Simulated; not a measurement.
Take the following structure.

```
Si N O
1.0
     8.96430    0.00000    0.00000
     0.00000    5.54877    0.00000
     0.00000    0.00000    4.89714
Si N O
8 8 4
Cartesian
  1.5867 4.7144 3.5477
  7.3776 0.8344 1.0991
  7.3776 4.7144 3.5477
  1.5867 0.8344 1.0991
  6.0689 1.9400 3.5477
  2.8954 3.6088 1.0991
  2.8954 1.9400 3.5477
  6.0689 3.6088 1.0991
  1.9669 4.8633 1.8624
  6.9974 0.6854 4.3109
  6.9974 4.8633 1.8624
  1.9669 0.6854 4.3109
  6.4490 2.0890 1.8624
  2.5153 3.4598 4.3109
  2.5153 2.0890 1.8624
  6.4490 3.4598 4.3109
  4.4822 1.6126 3.7929
  4.4822 3.9362 1.3444
  0.0000 4.3870 3.7929
  0.0000 1.1618 1.3444
```

Say what kind of structure these coordinates give.

The material is Si₂N₂O. The atoms follow space group Cmc2_1 (No. 36); the Bravais lattice is base-centred orthorhombic. Atoms per cell: 20 (8 Si, 8 N, 4 O). Si is linked to three N and one O in a distorted tetrahedral arrangement (1.73 to 1.74 Å to N, 1.64 Å to O). N is linked to three Si in a trigonal planar arrangement at 1.73 to 1.74 Å. Each O atom is coordinated by two Si in a bent arrangement at 1.64 Å. The bonds build a three-dimensional framework.

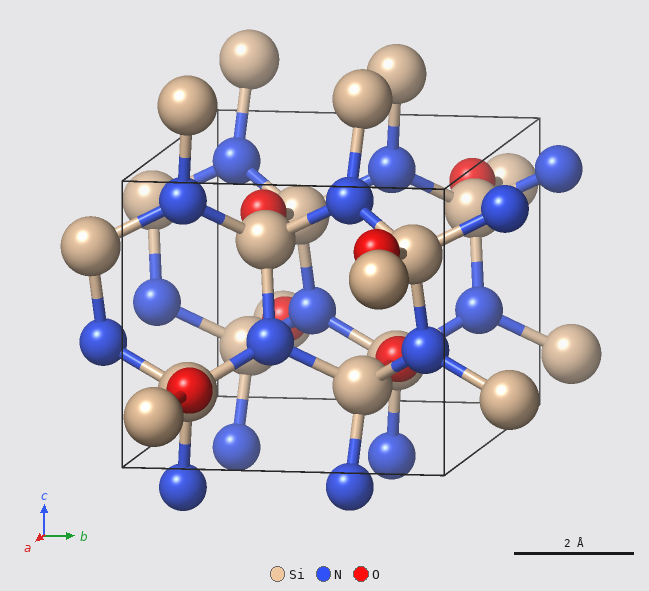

View slightly off an axis, drawn as a ball-and-stick model. The conventional unit cell is outlined; an atom on or near a face, edge or corner is repeated at each equivalent position. Atoms outside the box are added where they are bonded to one inside.

It goes back to a structure as deposited in the Crystallography Open Database. The final geometry of a relaxation with DFT PBE, scalar-relativistic, plane waves, PAW is shown.

Cost: a run of the PBE cell relaxation behind this (10 atoms in its input) took 54 s of wall time on 4 threads of AMD EPYC (Zen 3), with a peak memory of 0.56 GiB. Launch command: `dft run input.yaml --threads 4 --pin off --max-ram 12288MiB --backend cpu --events-out ev --progress --plain --runs-dir out`. The host was shared with other jobs. The program was a development build.
